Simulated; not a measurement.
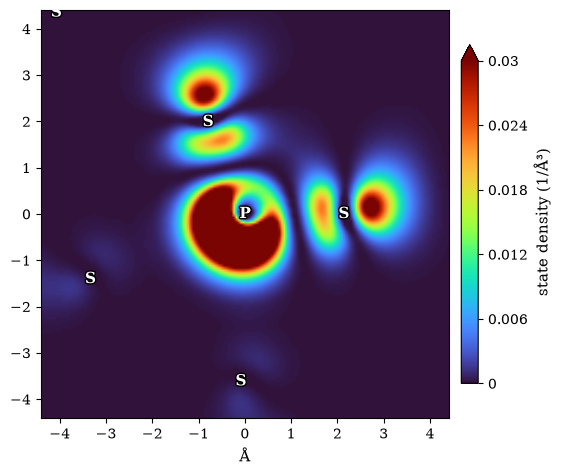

Figure. P on a silicon site in SiS2 (48-site supercell, relaxed). Density of the Kohn–Sham states between +0.16 and +0.35 eV from the Fermi level (set midway between the highest filled and lowest empty level), scaled to one electron: a map on a plane through the defect site (centre) and two of its neighbours; periodic copies of the defect may show near the edges.

Host space group I-42d; k mesh 2×2×2, Gaussian smearing of 0.05 eV; spin-polarised. The defect started at one place with small seeded moments; other sites and spin states weren't tried.

The calculation used DFT PBE, scalar-relativistic, plane waves, PAW.

In a PAW calculation such maps are meaningful between the atoms, not at the nuclei.

Question: Is this a localised defect state, and where does it sit?

Answer: The state is localised: about 80 % of it stands above the even share that like atoms far from the site hold, and about 80 % lies on the five atoms within 2.3 Å of the site, out of 48. The largest shares are on two S atoms 2.3 Å from the site (45 % together), the P atom at the site (15 %) and two S atoms 2.1 Å from the site (15 % together). Shares are sums over atomic cells sized by the Bader volumes. Projected on a minimal set of atomic orbitals, a measure other than the cells, its character is S 3p (65 %) and P 3s (25 %). The window holds 1 spin-orbital, empty, all of one spin. The perfect supercell's gap on this k mesh is 3.1 eV (semilocal functionals narrow gaps, and a coarse mesh can miss the band edges).

Run times: 75 s (state densities), 10 s (perfect supercell) and 4.1 min (neutral defect), on 4 threads of Arm Neoverse V1, with other jobs on the host.
